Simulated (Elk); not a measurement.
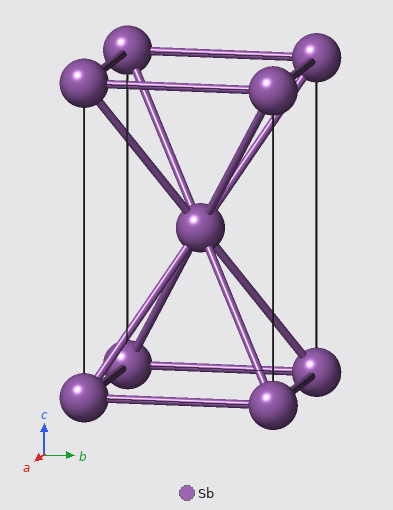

This ball-and-stick model is shown slightly off an axis. One conventional unit cell is framed, with atoms on its boundary repeated.

Pairs joined by sticks: Sb–Sb up to 3.37 Å (cut-off distances).

**How many atoms does the cell contain?**

2 (antimony), counting shared atoms by their share.

**What kind of lattice is this?**

Body-centred tetragonal.

**Which space group does it belong to?**

I4/mmm (No. 139), with Sb on 2a.

**How do the bonded atoms link up through the crystal?**

The bonds build a three-dimensional framework.

Its origin is a structure as deposited in the Crystallography Open Database. Earlier steps of the study may have refined or changed the cell and positions. Elk was used for an electronic-structure calculation on it.

Timing: the Elk run behind this took 73 s of wall time on one thread of Arm Neoverse N1. Launch command: `OMP_NUM_THREADS=1 elk`. The host was shared, so the time is rough.
